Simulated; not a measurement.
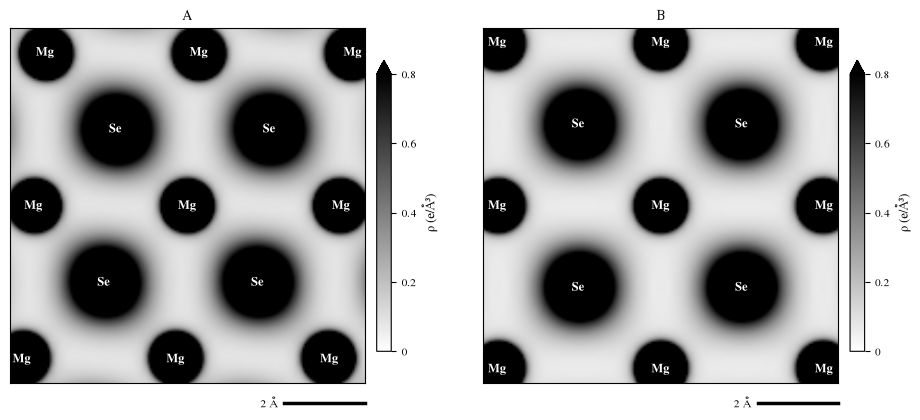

MgSe. The valence electron density of two cells that differ in size and shape, on the (011) plane of each (indices in the axes of the calculation cell), at one length scale and on one colour scale: B has 23.4 Å³ an atom and A 18.7.

Theory: DFT PBE, scalar-relativistic, plane waves, PAW.

The density is the valence pseudo-density of a PAW calculation; it isn't the true density close to the nuclei.

Q: What changes from the larger cell to the smaller?

A: From the larger cell to the smaller, the shortest Mg–Se contact goes from 2.86 to 2.59 Å, and the density at its midpoint from 0.21 to 0.32 e/Å³; the pressure goes from −5 to 9 GPa; the Kohn–Sham gap goes from 1.6 eV to 1.7 eV.

Timing: of two timed runs behind this (PBE single point; inputs of 2 atoms), the shorter needed 2 s of wall time and the longer 2.9 s, on one thread of Arm Neoverse V1. The hosts were shared, so the times are rough. The program was a development build.
